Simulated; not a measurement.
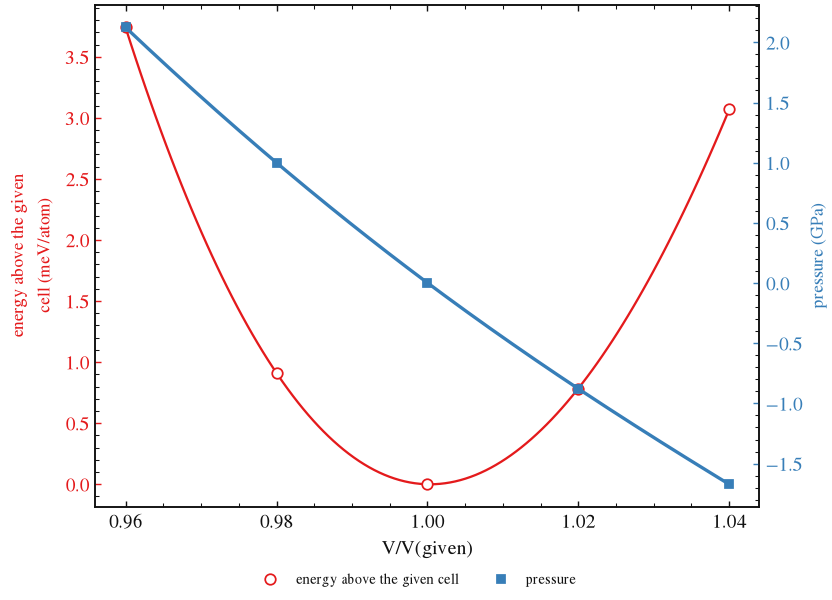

Caption: Energy above the given cell and pressure against V/V(given) for LiGa, space group Fd-3m (No. 227).

V(given) is 14.55 Å³/atom.

A third-order Birch–Murnaghan fit gives V0 = 14.56 Å³/atom, B0 = 46.5 GPa and B′ = 5.1. The energy above the given cell is 3.74 meV/atom at V/V(given) 0.96 and 3.07 meV/atom at 1.04; the lowest computed point is at V/V(given) 1.00 (0.00 meV/atom). The pressure falls from 2.124 GPa at V/V(given) 0.96 to −1.672 GPa at 1.04, and changes sign near 1.00. The solid is metallic at every point.

How it was computed, with an electronic-structure code: plane-wave density functional theory, PAW datasets, Gaussian smearing 0.05 eV: equation of state, the given cell scaled in volume with shape and atoms relaxed at each volume (as far as symmetry leaves them free); third-order Birch-Murnaghan fit. Level: PBEsol, no spin polarisation.

- PAW set: soft_2
- wave cutoff: 420 eV
- k mesh: 8×8×8

Starting cell:
```
Li Ga
1.0
     0.00000    3.07600    3.07600
     3.07600    0.00000    3.07600
     3.07600    3.07600    0.00000
Li Ga
2 2
Direct
  0.00000 0.00000 0.00000
  0.25000 0.25000 0.25000
  0.50000 0.50000 0.50000
  0.75000 0.75000 0.75000
```

Cost: 5 of the runs behind this (PBEsol single point; inputs of 4 atoms) took 1.2 to 5.2 s of wall time each (median 1.3 s), on 4 threads (processor not recorded). The program was a development build.
